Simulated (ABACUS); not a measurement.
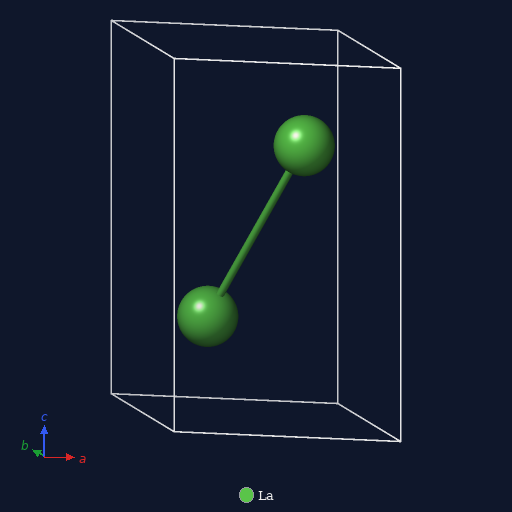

System: La, space group P6_3/mmc (No. 194). The picture shows the conventional cell.

Structure:
```cif
data_structure
_symmetry_space_group_name_H-M 'P 1'
_symmetry_Int_Tables_number 1
_cell_length_a 3.7500
_cell_length_b 3.7500
_cell_length_c 6.0700
_cell_angle_alpha 90.000
_cell_angle_beta 90.000
_cell_angle_gamma 120.000
_cell_volume 73.92
loop_
_atom_site_label
_atom_site_type_symbol
_atom_site_fract_x
_atom_site_fract_y
_atom_site_fract_z
_atom_site_occupancy
La1 La 0.66667 0.33333 0.75000 1
La2 La 0.33333 0.66667 0.25000 1
```

Computed with ABACUS 3.10.1: DFT in plane waves or numerical atomic orbitals with pseudopotentials, no spin polarisation; energies at scaled volumes of the given cell, shape and fractions fixed, counted from the fit's minimum, third-order Birch-Murnaghan fit. Level: M06-L.

- k mesh: 5×5×3
- occupations: Fermi–Dirac
- smearing width: 0.05 eV
- potentials: SG15 ONCV 1.2 PBE
- wave cutoff: 1742 eV
- density cutoff: 6966 eV
- program settings: basis pw

What does the calculation give for the energy against volume? The volume takes the values 34.74, 36.22, 37.70, 39.18 Å³/atom.

A third-order Birch–Murnaghan fit gives V0 = 39.15 Å³/atom, B0 = 28.9 GPa. The energy falls from 51.91 meV/atom at volume 34.74 Å³/atom to 0.00 meV/atom at 39.18 Å³/atom.

```csv
volume (Å³/atom),energy (meV/atom)
34.74,51.91
36.22,21.75
37.70,5.05
39.18,0.00
```

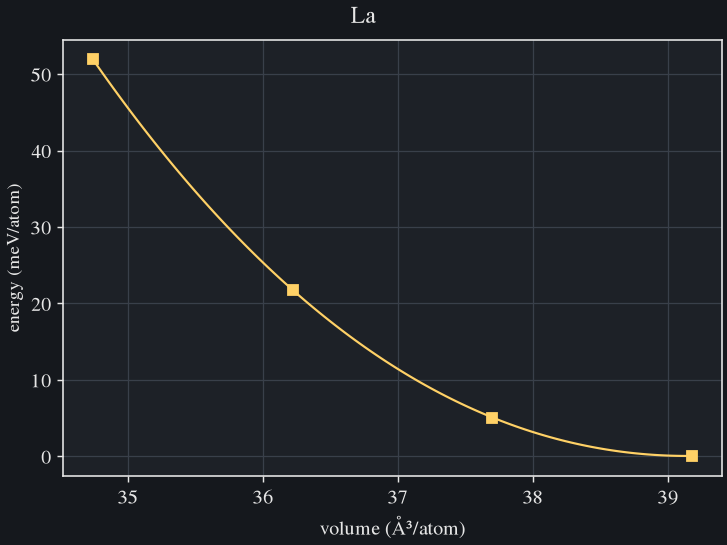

Caveats: coarse k mesh; the fit and the printed pressures may not fully agree, or the minimum may lie near the end of the range; the atomic fractions, and in a volume scan the shape, are frozen while scaling, which makes layered, chain and framework solids too stiff.

Time and hardware: 5 timed runs behind this (M06-L equation of state; inputs of 2 atoms) needed 99 s to 8.9 min of wall time each (median 2.4 min), on 4 MPI ranks of Intel Xeon Platinum 8259CL (Skylake/Cascade Lake). Launch command: `OMP_NUM_THREADS=1 mpirun -np 4 abacus > log`. The hosts were shared with other jobs.
